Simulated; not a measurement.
# Geometry relaxation, with input and output: AlNi (part 3 of 3)

Continued. System: AlNi (interface cell, 20 atoms in the cell). Method: DFT PBE, scalar-relativistic, plane waves, PAW, no spin polarisation; cutoff 420 eV, 12×6×3 k-mesh, Gaussian smearing of 0.1 eV. The structure derives from an entry of the Crystallography Open Database. It belongs to a series of runs on one base structure; here: symmetric tilt boundary Sigma 5 (2 1 0), mirror between planes, shift [0.5, 0.5].

Geometry of the input (Å; fractional positions):
```
2.8931  0.0000  0.0000
0.0000  6.4691  0.0000
0.0000  0.0000  13.2383
Al 0.0000  0.4000  0.0733
Al 0.0000  0.8000  0.1710
Al 0.0000  0.2000  0.2688
Al 0.0000  0.6000  0.3665
Ni 0.5000  0.7000  0.0244
Ni 0.5000  0.1000  0.1222
Ni 0.5000  0.5000  0.2199
Ni 0.5000  0.9000  0.3176
Ni 0.5000  0.3000  0.4154
Al 0.0000  0.0000  0.4642
Al 0.5000  0.9000  0.9154
Al 0.5000  0.3000  0.8176
Al 0.5000  0.7000  0.7199
Al 0.5000  0.1000  0.6222
Ni 0.0000  0.2000  0.9642
Ni 0.0000  0.6000  0.8665
Ni 0.0000  0.0000  0.7688
Ni 0.0000  0.4000  0.6710
Ni 0.0000  0.8000  0.5733
Al 0.5000  0.5000  0.5244
```

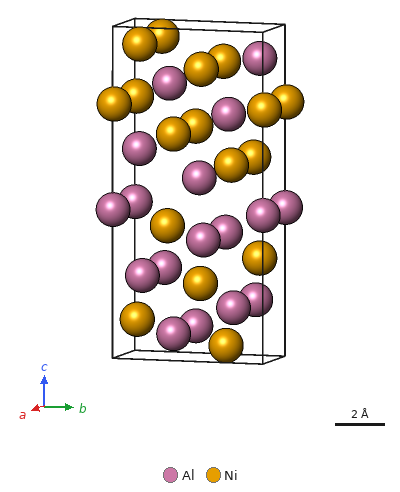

*The geometry at step 4 of the log (spheres-only view of the cell of the calculation, seen slightly off an axis).*

### What the program printed, continued
```
  k-point 2: bands = ["-90.5795", "-90.5795", "-90.5469", "-90.5469", "-90.5040", "-90.5040", "-90.2627", "-90.2619", "-90.2582", "-90.2574", "-51.0167", "-51.0166", "-51.0028", "-51.0028", "-50.9893", "-50.9893", "-50.9826", "-50.9826", "-50.9648", "-50.9648", "-50.9389", "-50.9389", "-50.9346", "-50.9346", "-50.8746", "-50.8746", "-50.8360", "-50.8360", "-50.7884", "-50.7878", "-50.7310", "-50.7292", "-50.6642", "-50.6638", "-50.6339", "-50.6335", "-50.6173", "-50.6091", "-50.5898", "-50.5835", "2.1663", "2.6746", "3.3486", "4.4664", "4.9269", "5.0333", "5.5936", "5.6527", "6.5971", "6.8285", "7.2662", "7.3460", "7.8780", "8.5088", "8.5713", "8.7815", "9.0178", "9.4147", "9.5333", "9.6951", "9.7034", "9.8079", "9.8170", "9.9109", "9.9605", "10.1204", "10.1662", "10.2541", "10.2916", "10.3603", "10.4451", "10.4857", "10.5842", "10.6469", "10.6506", "10.6802", "10.6880", "10.7233", "10.8232", "10.8266", "10.8367", "10.8674", "10.9223", "10.9349", "10.9564", "11.0245", "11.0400", "11.0761", "11.0846", "11.2013", "11.2258", "11.2522", "11.2634", "11.2694", "11.2960", "11.3456", "11.3951", "11.4427", "11.4738", "11.5826", "11.7279", "11.7731", "11.7967", "11.9939", "12.2784", "12.5977", "12.7564", "13.6430", "13.7098", "14.8447", "15.2785", "15.8186", "16.1616", "16.2861", "16.8519", "16.9112", "17.8346", "17.8925", "18.2838", "18.5915", "18.7236", "19.3486", "19.4119", "19.6682", "20.0557", "20.0634"]
  k-point 55: bands = ["-90.5782", "-90.5782", "-90.5456", "-90.5456", "-90.5028", "-90.5028", "-90.2592", "-90.2592", "-90.2583", "-90.2583", "-51.0145", "-51.0145", "-51.0014", "-51.0014", "-50.9882", "-50.9882", "-50.9860", "-50.9860", "-50.9801", "-50.9801", "-50.9601", "-50.9601", "-50.9329", "-50.9329", "-50.8729", "-50.8729", "-50.8568", "-50.8568", "-50.7854", "-50.7854", "-50.7302", "-50.7302", "-50.6840", "-50.6840", "-50.6571", "-50.6571", "-50.6022", "-50.6022", "-50.5916", "-50.5916", "6.7552", "6.7552", "6.8617", "6.8617", "7.2507", "7.2507", "7.3417", "7.3417", "7.7136", "7.7136", "7.9631", "7.9631", "8.5451", "8.5451", "8.7053", "8.7053", "8.9625", "8.9625", "9.0332", "9.0332", "9.3830", "9.3830", "9.6594", "9.6594", "9.9719", "9.9719", "10.1624", "10.1624", "10.2512", "10.2512", "10.3202", "10.3202", "10.4343", "10.4343", "10.5685", "10.5685", "10.6536", "10.6536", "10.7347", "10.7347", "10.8516", "10.8516", "10.9019", "10.9019", "10.9648", "10.9648", "11.0737", "11.0737", "11.2813", "11.2813", "11.3207", "11.3207", "11.5651", "11.5651", "11.6490", "11.6490", "12.0127", "12.0127", "12.0919", "12.0919", "12.1864", "12.1864", "12.2411", "12.2411", "12.4548", "12.4548", "13.0149", "13.0149", "13.2836", "13.2836", "14.7860", "14.7860", "15.3431", "15.3431", "15.5226", "15.5226", "15.7969", "15.7969", "16.2958", "16.2958", "16.7004", "16.7004", "17.0850", "17.0850", "17.3074", "17.3074"]
--- Relaxed structure (5 steps of the walk, 5 accepted, 1 SCFs on fresh bases) ---
  F+E_penalty+E_count = -63782.26445321 eV   max|allowed force component| = 8.307e-3 eV/Å   (the final SCF, on the basis selected at the relaxed cell)
  cell:  # Å, volume = 255.8039 Å³
    - [2.8930835297, 0.0, 0.0]
    - [0.0, 6.4691314369, 0.0]
    - [0.0, 0.0, 13.667848789036249]
  atoms:
    - { symbol: Al, position: [1.597683516247687e-34, 0.405815559977701, 0.08057294602031038] }
    - { symbol: Al, position: [1.597683516247687e-34, 0.8056491644610637, 0.16628000549308306] }
    - { symbol: Al, position: [1.597683516247687e-34, 0.19889061470728736, 0.2530605537155699] }
    - { symbol: Al, position: [1.597683516247687e-34, 0.6047887972859451, 0.3667435080490007] }
    - { symbol: Ni, position: [0.5, 0.6799742952493286, 0.038658133009120355] }
    - { symbol: Ni, position: [0.5, 0.09056800561534219, 0.1075283419074814] }
    - { symbol: Ni, position: [0.5, 0.5113443829120594, 0.22219445005402036] }
    - { symbol: Ni, position: [0.5, 0.9054037631321697, 0.3058827820236959] }
    - { symbol: Ni, position: [0.5, 0.2921855612732795, 0.392167865901361] }
    - { symbol: Al, position: [1.597683516247687e-34, 0.005379855385823353, 0.4484967055197665] }
    - { symbol: Al, position: [0.5, 0.9058155599777009, 0.9080962622196895] }
    - { symbol: Al, position: [0.5, 0.30564916446106355, 0.8223892027469171] }
    - { symbol: Al, position: [0.5, 0.6988906147072871, 0.7356086545244302] }
    - { symbol: Al, position: [0.5, 0.10478879728594509, 0.6219257001909992] }
    - { symbol: Ni, position: [1.597683516247687e-34, 0.17997429524932862, 0.9500110752308797] }
    - { symbol: Ni, position: [1.597683516247687e-34, 0.5905680056153422, 0.8811408663325188] }
    - { symbol: Ni, position: [-1.970476336705481e-33, 0.011344382912059418, 0.7664747581859797] }
    - { symbol: Ni, position: [1.597683516247687e-34, 0.4054037631321698, 0.6827864262163043] }
    - { symbol: Ni, position: [6.9232952370733105e-34, 0.7921855612732795, 0.5965013423386392] }
    - { symbol: Al, position: [0.5, 0.5053798553858233, 0.5401725027202335] }
--- Löwdin populations: 20 sites ---
  site symbol       q [e]
     0     Al      3.3503
     1     Al      3.3523
     2     Al      3.3094
     3     Al      3.2459
     4     Ni     17.5798
     5     Ni     17.5227
     6     Ni     17.5149
     7     Ni     17.5207
     8     Ni     17.5250
     9     Al      3.1881
    10     Al      3.3503
    11     Al      3.3523
    12     Al      3.3094
    13     Al      3.2459
    14     Ni     17.5798
    15     Ni     17.5227
    16     Ni     17.5149
    17     Ni     17.5207
    18     Ni     17.5250
    19     Al      3.1881
  spilling = 0.008486 (of n_electrons = 210.000000)
```

### File populations.tsv
```
# site	symbol	l	j	q
# orbitals = lowdin
# n_electrons = 210.000000
# spilling = 0.008486
0	Al	0_3S	-	0.980751
0	Al	1_3P	-	2.369523
1	Al	0_3S	-	0.955549
1	Al	1_3P	-	2.396732
2	Al	0_3S	-	0.921424
2	Al	1_3P	-	2.387996
3	Al	0_3S	-	0.908607
3	Al	1_3P	-	2.337292
4	Ni	0_3S	-	1.980173
4	Ni	0_4S	-	0.583853
4	Ni	1_3P	-	5.989791
4	Ni	2_3D	-	9.025950
5	Ni	0_3S	-	1.985062
5	Ni	0_4S	-	0.558200
5	Ni	1_3P	-	5.993512
5	Ni	2_3D	-	8.985926
6	Ni	0_3S	-	1.981936
6	Ni	0_4S	-	0.532385
6	Ni	1_3P	-	5.992827
6	Ni	2_3D	-	9.007721
7	Ni	0_3S	-	1.981658
7	Ni	0_4S	-	0.536668
7	Ni	1_3P	-	5.992576
7	Ni	2_3D	-	9.009825
8	Ni	0_3S	-	1.981595
8	Ni	0_4S	-	0.547221
8	Ni	1_3P	-	5.992421
8	Ni	2_3D	-	9.003731
9	Al	0_3S	-	0.951512
9	Al	1_3P	-	2.236546
10	Al	0_3S	-	0.980751
10	Al	1_3P	-	2.369523
11	Al	0_3S	-	0.955549
11	Al	1_3P	-	2.396732
12	Al	0_3S	-	0.921424
12	Al	1_3P	-	2.387996
13	Al	0_3S	-	0.908607
13	Al	1_3P	-	2.337292
14	Ni	0_3S	-	1.980173
14	Ni	0_4S	-	0.583853
14	Ni	1_3P	-	5.989791
14	Ni	2_3D	-	9.025950
15	Ni	0_3S	-	1.985062
15	Ni	0_4S	-	0.558200
15	Ni	1_3P	-	5.993512
15	Ni	2_3D	-	8.985926
16	Ni	0_3S	-	1.981936
16	Ni	0_4S	-	0.532385
16	Ni	1_3P	-	5.992827
16	Ni	2_3D	-	9.007721
17	Ni	0_3S	-	1.981658
17	Ni	0_4S	-	0.536668
17	Ni	1_3P	-	5.992576
17	Ni	2_3D	-	9.009825
18	Ni	0_3S	-	1.981595
18	Ni	0_4S	-	0.547221
18	Ni	1_3P	-	5.992421
18	Ni	2_3D	-	9.003731
19	Al	0_3S	-	0.951512
19	Al	1_3P	-	2.236546
```

### Trajectory as extended XYZ (Å, eV, eV/Å), 6 frames, from step=1 to step=6
```
20
Lattice="2.8931 0.0000 0.0000 0.0000 6.4691 0.0000 0.0000 0.0000 13.2383" Properties=species:S:1:pos:R:3:forces:R:3 step=1 energy=-63778.17022 pressure_GPa=8.45
Al    0.0000    2.5877    0.9704    0.0000   3.6403   3.5425
Al    0.0000    5.1753    2.2642    0.0000   0.1720  -0.3773
Al    0.0000    1.2938    3.5580    0.0000  -0.1423  -0.3212
Al    0.0000    3.8815    4.8518    0.0000   0.3171  -0.3915
Ni    1.4465    4.5284    0.3235    0.0000  -3.4914   4.2877
Ni    1.4465    0.6469    1.6173    0.0000  -0.2845  -0.1084
Ni    1.4465    3.2346    2.9111    0.0000   0.0785  -0.0084
Ni    1.4465    5.8222    4.2049    0.0000   0.2791  -0.4997
Ni    1.4465    1.9407    5.4988    0.0000  -3.7660  -4.3246
Al    0.0000    0.0000    6.1457    0.0000   3.1971  -4.9496
Al    1.4465    5.8222   12.1179    0.0000   3.6403  -3.5425
Al    1.4465    1.9407   10.8241    0.0000   0.1720   0.3773
Al    1.4465    4.5284    9.5302    0.0000  -0.1423   0.3212
Al    1.4465    0.6469    8.2364    0.0000   0.3171   0.3915
Ni    0.0000    1.2938   12.7648    0.0000  -3.4914  -4.2877
Ni    0.0000    3.8815   11.4710    0.0000  -0.2845   0.1084
Ni    0.0000    0.0000   10.1772    0.0000   0.0785   0.0084
Ni    0.0000    2.5877    8.8833    0.0000   0.2791   0.4997
Ni    0.0000    5.1753    7.5895    0.0000  -3.7660   4.3246
Al    1.4465    3.2346    6.9426    0.0000   3.1971   4.9496
20
Lattice="2.8931 0.0000 0.0000 0.0000 6.4691 0.0000 0.0000 0.0000 13.5102" Properties=species:S:1:pos:R:3:forces:R:3 step=2 energy=-63781.36047 pressure_GPa=1.77
Al    0.0000    2.6196    1.0461    0.0000   1.4130   1.2260
Al    0.0000    5.1960    2.2694    0.0000   0.0788  -0.2560
Al    0.0000    1.2916    3.5157    0.0000   0.0062   0.0234
Al    0.0000    3.8994    4.9351    0.0000  -0.0092   0.0170
Ni    1.4465    4.4849    0.4135    0.0000  -1.3547   1.7518
Ni    1.4465    0.6373    1.5709    0.0000  -0.2042  -0.1005
Ni    1.4465    3.2672    2.9720    0.0000   0.0794   0.0819
Ni    1.4465    5.8393    4.1834    0.0000   0.1414  -0.1768
Ni    1.4465    1.9033    5.4811    0.0000  -1.1863  -1.7549
Al    0.0000   -0.0275    6.1508    0.0000   1.0357  -1.6725
Al    1.4465    5.8541   12.3109    0.0000   1.4130  -1.2260
Al    1.4465    1.9614   11.0877    0.0000   0.0788   0.2560
Al    1.4465    4.5262    9.8413    0.0000   0.0062  -0.0234
Al    1.4465    0.6649    8.4220    0.0000  -0.0092  -0.0170
Ni    0.0000    1.2504   12.9435    0.0000  -1.3547  -1.7518
Ni    0.0000    3.8719   11.7862    0.0000  -0.2042   0.1005
Ni    0.0000    0.0326   10.3851    0.0000   0.0794  -0.0819
Ni    0.0000    2.6047    9.1737    0.0000   0.1414   0.1768
Ni    0.0000    5.1379    7.8760    0.0000  -1.1863   1.7549
Al    1.4465    3.2070    7.2062    0.0000   1.0357   1.6725
20
Lattice="2.8931 0.0000 0.0000 0.0000 6.4691 0.0000 0.0000 0.0000 13.5715" Properties=species:S:1:pos:R:3:forces:R:3 step=3 energy=-63782.12610 pressure_GPa=0.33
Al    0.0000    2.6252    1.0290    0.0000   0.2919   0.5307
Al    0.0000    5.2191    2.2481    0.0000   0.0029   0.1843
Al    0.0000    1.2945    3.4036    0.0000   0.0428   0.0225
Al    0.0000    3.9085    4.9937    0.0000   0.0551  -0.1860
Ni    1.4465    4.4294    0.5401    0.0000  -0.4183   0.2170
Ni    1.4465    0.5506    1.3933    0.0000   0.2051   0.1616
Ni    1.4465    3.3370    3.0166    0.0000  -0.1925  -0.0926
Ni    1.4465    5.8711    4.1393    0.0000   0.0119   0.1253
Ni    1.4465    1.9024    5.3221    0.0000  -0.4482  -0.1827
Al    0.0000   -0.0266    6.1241    0.0000   0.4494  -0.5475
Al    1.4465    5.8598   12.3888    0.0000   0.2919  -0.5307
Al    1.4465    1.9845   11.1697    0.0000   0.0029  -0.1843
Al    1.4465    4.5291   10.0141    0.0000   0.0428  -0.0225
Al    1.4465    0.6739    8.4240    0.0000   0.0551   0.1860
Ni    0.0000    1.1948   12.8776    0.0000  -0.4183  -0.2170
Ni    0.0000    3.7852   12.0245    0.0000   0.2051  -0.1616
Ni    0.0000    0.1025   10.4012    0.0000  -0.1925   0.0926
Ni    0.0000    2.6365    9.2785    0.0000   0.0119  -0.1253
Ni    0.0000    5.1369    8.0956    0.0000  -0.4482   0.1827
Al    1.4465    3.2079    7.2936    0.0000   0.4494   0.5475
20
Lattice="2.8931 0.0000 0.0000 0.0000 6.4691 0.0000 0.0000 0.0000 13.6632" Properties=species:S:1:pos:R:3:forces:R:3 step=4 energy=-63782.25887 pressure_GPa=-0.61
Al    0.0000    2.6309    1.1057    0.0000   0.0053  -0.0384
Al    0.0000    5.2104    2.2753    0.0000   0.0313  -0.0043
Al    0.0000    1.2870    3.4564    0.0000  -0.0038   0.0145
Al    0.0000    3.9115    5.0134    0.0000  -0.0266   0.0081
Ni    1.4465    4.4100    0.5288    0.0000  -0.0433   0.0096
Ni    1.4465    0.5872    1.4643    0.0000  -0.0019   0.0256
Ni    1.4465    3.3073    3.0384    0.0000   0.0065   0.0126
Ni    1.4465    5.8581    4.1797    0.0000  -0.0145  -0.0152
Ni    1.4465    1.8847    5.3639    0.0000   0.0059  -0.0285
Al    0.0000    0.0239    6.1230    0.0000   0.0412   0.0303
Al    1.4465    5.8655   12.4027    0.0000   0.0053   0.0384
Al    1.4465    1.9758   11.2331    0.0000   0.0313   0.0043
Al    1.4465    4.5215   10.0520    0.0000  -0.0038  -0.0145
Al    1.4465    0.6770    8.4950    0.0000  -0.0266  -0.0081
Ni    0.0000    1.1755   12.9796    0.0000  -0.0433  -0.0096
Ni    0.0000    3.8218   12.0441    0.0000  -0.0019  -0.0256
Ni    0.0000    0.0727   10.4700    0.0000   0.0065  -0.0126
Ni    0.0000    2.6236    9.3287    0.0000  -0.0145   0.0152
Ni    0.0000    5.1193    8.1445    0.0000   0.0059   0.0285
Al    1.4465    3.2585    7.3854    0.0000   0.0412  -0.0303
20
Lattice="2.8931 0.0000 0.0000 0.0000 6.4691 0.0000 0.0000 0.0000 13.6678" Properties=species:S:1:pos:R:3:forces:R:3 step=5 energy=-63782.26053 pressure_GPa=-0.63
Al    0.0000    2.6253    1.1013    0.0000  -0.0056  -0.0023
Al    0.0000    5.2119    2.2727    0.0000   0.0014  -0.0017
Al    0.0000    1.2867    3.4588    0.0000   0.0003  -0.0036
Al    0.0000    3.9125    5.0126    0.0000   0.0031  -0.0040
Ni    1.4465    4.3988    0.5284    0.0000  -0.0024   0.0082
Ni    1.4465    0.5859    1.4697    0.0000   0.0046   0.0078
Ni    1.4465    3.3080    3.0369    0.0000  -0.0012   0.0004
Ni    1.4465    5.8572    4.1808    0.0000  -0.0014   0.0017
Ni    1.4465    1.8902    5.3601    0.0000   0.0021  -0.0015
Al    0.0000    0.0348    6.1300    0.0000  -0.0009  -0.0065
Al    1.4465    5.8598   12.4117    0.0000  -0.0056   0.0023
Al    1.4465    1.9773   11.2403    0.0000   0.0014   0.0017
Al    1.4465    4.5212   10.0542    0.0000   0.0003   0.0036
Al    1.4465    0.6779    8.5004    0.0000   0.0031   0.0040
Ni    0.0000    1.1643   12.9846    0.0000  -0.0024  -0.0082
Ni    0.0000    3.8205   12.0433    0.0000   0.0046  -0.0078
Ni    0.0000    0.0734   10.4761    0.0000  -0.0012  -0.0004
Ni    0.0000    2.6226    9.3322    0.0000  -0.0014  -0.0017
Ni    0.0000    5.1248    8.1529    0.0000   0.0021   0.0015
Al    1.4465    3.2694    7.3830    0.0000  -0.0009   0.0065
20
Lattice="2.8931 0.0000 0.0000 0.0000 6.4691 0.0000 0.0000 0.0000 13.6678" Properties=species:S:1:pos:R:3:forces:R:3 step=6 energy=-63782.26445 pressure_GPa=-0.61
Al    0.0000    2.6253    1.1013    0.0000  -0.0055  -0.0025
Al    0.0000    5.2119    2.2727    0.0000   0.0013  -0.0015
Al    0.0000    1.2867    3.4588    0.0000   0.0002  -0.0030
Al    0.0000    3.9125    5.0126    0.0000   0.0031  -0.0040
Ni    1.4465    4.3988    0.5284    0.0000  -0.0023   0.0083
Ni    1.4465    0.5859    1.4697    0.0000   0.0045   0.0077
Ni    1.4465    3.3080    3.0369    0.0000  -0.0012   0.0003
Ni    1.4465    5.8572    4.1808    0.0000  -0.0013   0.0016
Ni    1.4465    1.8902    5.3601    0.0000   0.0022  -0.0016
Al    0.0000    0.0348    6.1300    0.0000  -0.0008  -0.0065
Al    1.4465    5.8598   12.4117    0.0000  -0.0055   0.0025
Al    1.4465    1.9773   11.2403    0.0000   0.0013   0.0015
Al    1.4465    4.5212   10.0542    0.0000   0.0002   0.0030
Al    1.4465    0.6779    8.5004    0.0000   0.0031   0.0040
Ni    0.0000    1.1643   12.9846    0.0000  -0.0023  -0.0083
Ni    0.0000    3.8205   12.0433    0.0000   0.0045  -0.0077
Ni    0.0000    0.0734   10.4761    0.0000  -0.0012  -0.0003
Ni    0.0000    2.6226    9.3322    0.0000  -0.0013  -0.0016
Ni    0.0000    5.1248    8.1529    0.0000   0.0022   0.0016
Al    1.4465    3.2694    7.3830    0.0000  -0.0008   0.0065
```

### Results in brief

```csv
quantity,value
outcome,converged
electrons treated,210
free energy,−63782.2645 eV
Fermi energy,12.783 eV
gap on the k-point mesh,none (metallic)
final volume,255.80 Å³
largest force (length of the vector) at the end,0.009 eV/Å
hardware,"4 threads of Arm Neoverse V2, 24 GiB of memory available, shared host"
wall time,6.7 min (CPU time 26 min)
peak memory,1.7 GiB
```

### Remarks

The run has no spin polarisation, so a magnetic state may lie lower.
